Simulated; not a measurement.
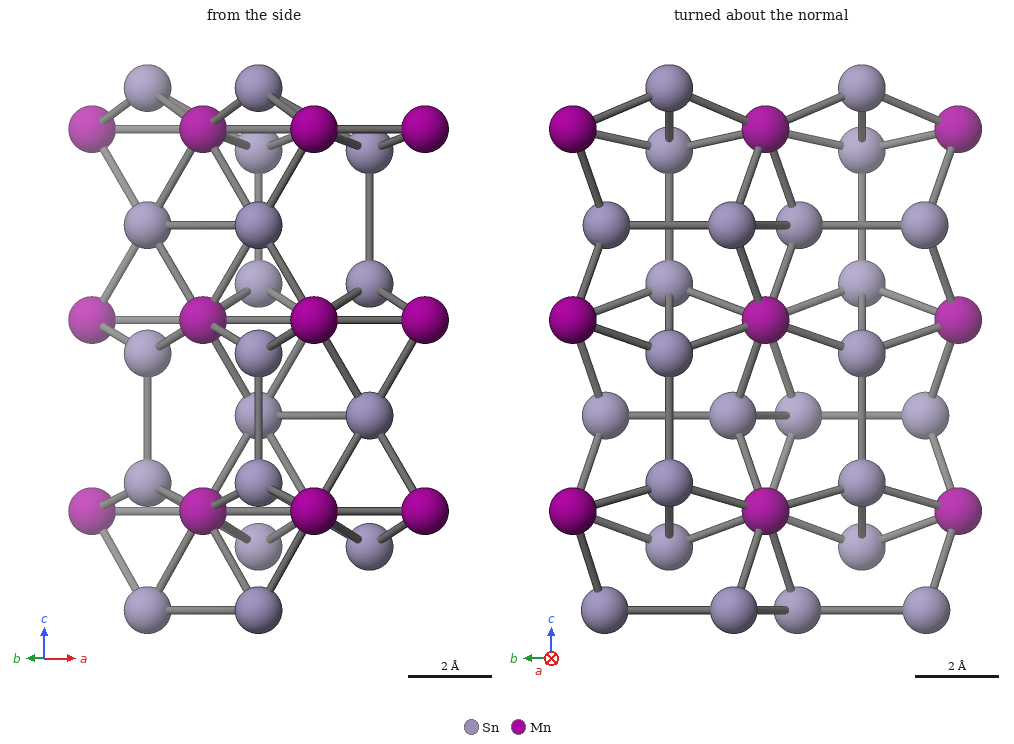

A ball-and-stick picture of a periodic slab, seen from the side and turned about the normal. The surface normal points up in side views; the vacuum is left out. 1×2 cells are drawn in the plane, with atoms at the edges repeated.

The cell holds 6 Mn, 12 Sn. The slab was cut from bulk MnSn2 (I4/mcm).

With which atoms do the two faces end?

The top face ends in Sn, the bottom face in Sn.

How far apart are the outermost atoms along the normal?

About 13 Å from the lowest to the highest atom.

What is the orientation of the surface?

(1 1 0).

Method used: DFT PBE, scalar-relativistic, plane waves, PAW. It ran with E_cut = 420 eV, k-points on an 8×8×1 grid, Gaussian smearing of 0.1 eV, collinear spins.

What work functions does the calculation give?

4.25 eV at the top and 4.40 eV at the bottom.

The structure was taken from a structure based on an entry of the Crystallography Open Database, from which, or from its relaxed cell, a slab was cut. The atoms were relaxed in a fixed cell with DFT PBE, scalar-relativistic, plane waves, PAW.

Cost: the PBE relaxation behind this (18 atoms in its input) took 10 min (wall time) on 4 threads of Intel Xeon Platinum 8259CL (Skylake/Cascade Lake), with a peak memory of 4.7 GiB. Launch command: `dft run input.yaml --threads 4 --pin off --max-ram 10240MiB --backend cpu --events-out ev --progress --plain --runs-dir out`. The host was shared, and the program was a development build.
